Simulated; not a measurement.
**Energy of Ta₂O₅ along a shift of atoms along one path**

System: Ta₂O₅ (P1, 7 atoms in the cell).
Method: DFT r2SCAN, scalar-relativistic, plane waves, PAW, no spin polarisation.

The 9 runs differ only in the geometry, by a shift of atoms along one path in a fixed cell. The shift s is measured from run 5: O5 moves along the Cartesian direction (−0.61, −0.62, −0.49). The structure derives from a Materials Project entry.

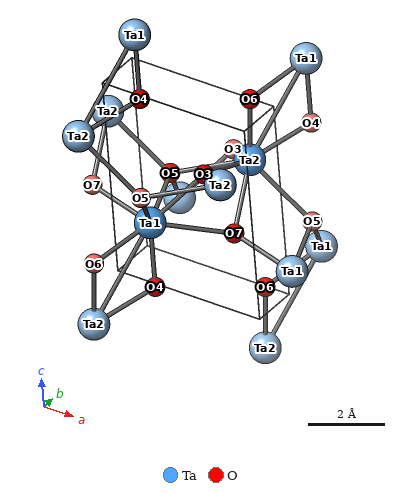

Figure 1. The structure of run 5 (ball-and-stick view of the cell of the calculation, seen slightly off an axis; neighbours outside the cell are drawn fainter; atoms are numbered from 1 in the order of the input). An atom can appear more than once, as a periodic image.

**Input of run 5**
```yaml
crystal:
  lattice:
    - [3.0140615553, -2.564649716, 0.0080547645]
    - [3.0140615553, 2.564649716, 0.0080547645]
    - [-2.7406136253, 0.0, 5.0749196123]
  atoms:
    - { symbol: Ta, position: [0.2283136835, 0.153034441, 0.2937755656] }
    - { symbol: Ta, position: [0.846965559, 0.7716863165, 0.7062244344] }
    - { symbol: O, position: [0.6330858335, 0.2167974832, 0.6478207565] }
    - { symbol: O, position: [0.2364297572, 0.1138242488, 0.9596519125] }
    - { symbol: O, position: [0.276071382, 0.7143066444, 0.4967925644] }
    - { symbol: O, position: [0.8861757512, 0.7635702428, 0.0403480875] }
    - { symbol: O, position: [0.7832025168, 0.3669141665, 0.3521792435] }
basis:
  ecutwfc: 500
kpoints:
  mp_grid: { grid: [6, 6, 6] }
hamiltonian:
  xc: r2scan
scf:
  occupations: { method: gaussian, width: 0.05 }
output:
  forces: true
  stress: true
  eigenvalues: true
```

Command:
```bash
dft run input.yaml --threads 2 --pin off --max-ram 5120MiB --backend cpu --events-out ev --progress --plain --runs-dir out
```

Lattice vectors (Å) and fractional positions of run 5:
```
   3.014062   -2.564650    0.008055
   3.014062    2.564650    0.008055
  -2.740614    0.000000    5.074920
Ta  0.228314  0.153034  0.293776
Ta  0.846966  0.771686  0.706224
O   0.633086  0.216797  0.647821
O   0.236430  0.113824  0.959652
O   0.276071  0.714307  0.496793
O   0.886176  0.763570  0.040348
O   0.783203  0.366914  0.352179
```

Run 8 differs from it as follows:
```diff
-    - { symbol: O, position: [0.276071382, 0.7143066444, 0.4967925644] }
+    - { symbol: O, position: [0.2749384738, 0.7009921447, 0.4919765949] }
```

**Results, with one run withheld**

| run | shift s of O5 (Å) | free energy per atom, from the lowest run given (meV) | pressure (GPa) | gap on the mesh (eV) | force along the path (eV/Å) |
| --- | --- | --- | --- | --- | --- |
| 1 | −0.1333 | 10.98 | −0.52 | 2.77 | 1.547 |
| 2 | −0.1000 | 4.78 | −0.44 | 2.81 | 1.056 |
| 3 | −0.0666 | 0.96 | −0.27 | 2.84 | 0.541 |
| 4 | −0.0166 | 0.00 | 0.17 | 2.88 | −0.284 |
| 5 | 0.0000 | 1.02 | 0.36 | 2.88 | −0.574 |
| 6 | 0.0167 | 2.74 | 0.59 | 2.89 | −0.876 |
| 7 | 0.0334 | 5.20 | 0.84 | 2.89 | −1.188 |
| 8 | 0.0500 | ? | ? | ? | ? |
| 9 | 0.0667 | 12.39 | 1.44 | 2.89 | −1.843 |

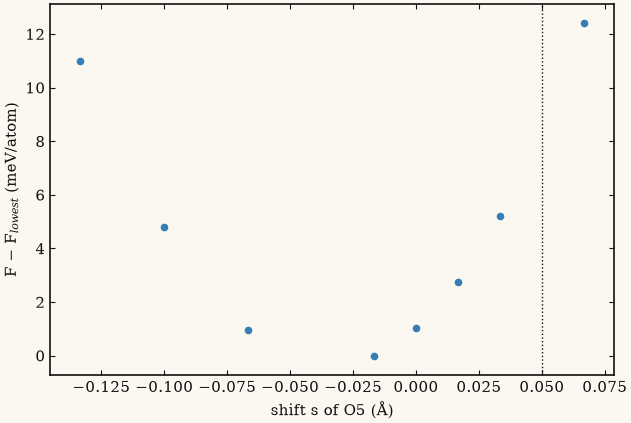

Figure 2. Free energy per atom of the runs given; the dotted line marks run 8.

What should run 8 give?

A cubic polynomial in the coordinate, fitted to the 8 runs given, misses them by at most 0.01 meV per atom. With x = s + 0.0250, it reads F = −0.26563 + 20.153 x + 1220.3 x² + 700.39 x³ (meV per atom). At run 8 it gives 8.41 meV per atom, and the run itself gives 8.40. The slope of the fit gives a force −dF/ds of −1.505 eV/Å along the path (summed over the atoms that move), and the printed forces give −1.509 eV/Å. The fit has its minimum at s = −0.0333 Å. The gap on the mesh lies between 2.77 eV (run 1) and 2.89 eV (run 8); run 8 has 2.89 eV. These are gaps of this functional on this mesh, which can miss the band edges; they aren't the measured gap.

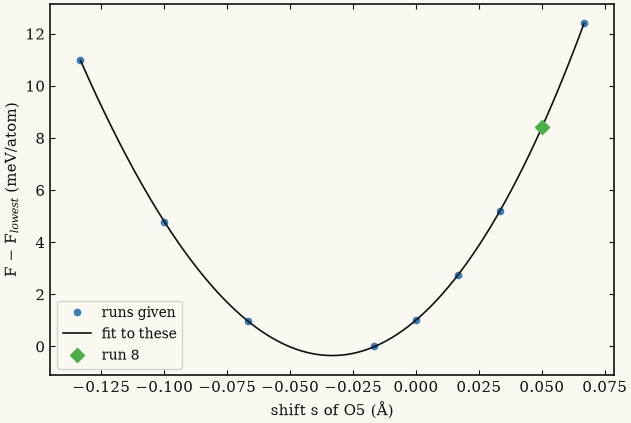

Figure 3. The fit and the withheld run.

**Output, shortened to warnings, some set-up lines, iterations and results (run 8)**
```
Basis set: ecut = 500 eV, 1979 PW (Γ), exchange–correlation on 120×120×180 points (64 copies of the dense FFT grid, shifted against one another)
Symmetry: 1 space group operations
k-points: 112 of 216 (time reversal used)
Initial density: superposition of atomic densities (neutral atoms: chi_scale 0, normalization atom), corrected by the library's trained network
[...]
SCF iter   1: F=—  HF=-22737.103067 eV  |F-HF|=—  |Δ(HF+E_count)|=         —  Δρ=1.47e-2  dr2=1.84e-1  dr2_τ=5.06e-1  ethr=1.77e-3  ⟨swp⟩=6.0  Hψ=16391  notcnv=0
SCF iter   2: F=—  HF=-22737.229278 eV  |F-HF|=—  |Δ(HF+E_count)|=   1.26e-1  Δρ=6.87e-3  dr2=1.41e-2  dr2_τ=8.99e-3  ethr=3.29e-4  ⟨swp⟩=2.0  Hψ=7471  notcnv=0  defer=236
SCF iter   3: F=—  HF=-22737.232122 eV  |F-HF|=—  |Δ(HF+E_count)|=   2.84e-3  Δρ=3.20e-3  dr2=4.68e-3  dr2_τ=4.76e-4  ethr=2.52e-5  ⟨swp⟩=1.0  Hψ=3684  notcnv=0  defer=124
SCF iter   4: F=—  HF=-22737.232520 eV  |F-HF|=—  |Δ(HF+E_count)|=   3.98e-4  Δρ=4.35e-4  dr2=1.22e-4  dr2_τ=1.43e-5  ethr=8.35e-6  ⟨swp⟩=2.9  Hψ=7427  notcnv=0  defer=124
SCF iter   5: F=—  HF=-22737.232554 eV  |F-HF|=—  |Δ(HF+E_count)|=   3.43e-5  Δρ=1.69e-4  dr2=2.65e-5  dr2_τ=1.96e-6  ethr=2.17e-7  ⟨swp⟩=2.0  Hψ=5474  notcnv=0  defer=124
SCF iter   6: F=—  HF=-22737.232550 eV  |F-HF|=—  |Δ(HF+E_count)|=   3.37e-6  Δρ=7.19e-5  dr2=3.61e-6  dr2_τ=4.49e-7  ethr=4.73e-8  ⟨swp⟩=2.0  Hψ=5514  notcnv=0  defer=124
SCF iter   7: F=—  HF=-22737.232550 eV  |F-HF|=—  |Δ(HF+E_count)|=   4.82e-7  Δρ=2.06e-5  dr2=3.37e-7  dr2_τ=3.00e-8  ethr=6.44e-9  ⟨swp⟩=2.0  Hψ=5659  notcnv=0  defer=124
SCF iter   8: F=-22737.232550 eV  HF=-22737.232550 eV  |F-HF|=5.22e-9  |Δ(HF+E_count)|=   5.23e-8  Δρ=4.05e-6  dr2=1.54e-8  dr2_τ=1.12e-9  ethr=1.79e-10  ⟨swp⟩=9.6  Hψ=16620  …
SCF 1 converged in 8 iterations: F = -22737.232550 eV  dr2 = 1.54e-8
SCF converged after 8 iterations
Free energy (F): -22737.232550 eV
Harris-Foulkes:  -22737.232550 eV  (|F-HF|=5.22e-9)
Internal energy: -22737.232550 eV  (E = F + TS)
E sigma→0 (E₀):  -22737.232550 eV
Fermi energy:    11.727790 eV
--- Per-component energies (eV) ---
  E_band       = -409.494335
  E_kinetic    = 1612.536917
  E_local      = -3291.845763  (includes V_loc(G=0)·N_el)
  E_nonlocal   = 266.517138
  E_hartree    = 1172.077859
  E_xc         = -775.419536
  E_vxc        = -970.930921  (∫ρ·V_xc dr)
  E_paw        = -17645.858394  (= ΣΔE_a)
  E_vpaw       = -425.636701  (= ΣTr[D̂ρ^β])
  E_aug_tail   = 0.005292  (compensation charges beyond the density's cutoff)
  E_vtau       = 55.703466  (kinetic-family band-sum trace: ∫τ·v_τ [+ j·A + Jᵃ·Aᵃ] dr)
  E_ewald      = -4073.573799
  E_core_change = -1.672265  (= ΣΔE_core)
  E_smearing   = -0.000000  (= −TS)
  E_closure    = 0.000000  (closes the sum)
  Σ components = -22737.232550   (vs F -22737.232550, Δ=0.00e0)
--- Forces (eV/Å), atoms counted from 1 ---
  atom   1  Ta    -0.05979993    -0.39718231    -0.24197264
  atom   2  Ta    -0.06380686    -0.11361953     0.00178279
  atom   3  O     -0.57207814    -0.34937896    -0.03631561
  atom   4  O      0.03908197    -0.05107691    -0.21354431
  atom   5  O      1.02245816     0.81407760     0.77248175
  atom   6  O     -0.05809001     0.08605140    -0.18869142
  atom   7  O     -0.30777265     0.01132554    -0.09373899
  max |Σ_I F_I| component: 1.97e-4 eV/Å
--- Stress (GPa, compression-positive) ---
        1.038409       0.164355      -0.004037
        0.164358       2.304816      -0.793818
       -0.004044      -0.793820       0.022618
  P = ⅓ Tr σ = 1.1219 GPa (11.219 kbar)
```

Notes: Spin–orbit coupling is left out, which matters for Ta.

Run times: 9 timed runs behind this (r2SCAN single point; inputs of 7 atoms) took 13 to 14 s of wall time each (median 14 s), on 2 threads of Intel Xeon 6975P-C (Granite Rapids). The hosts were shared, so the times are rough. The program was a development build.
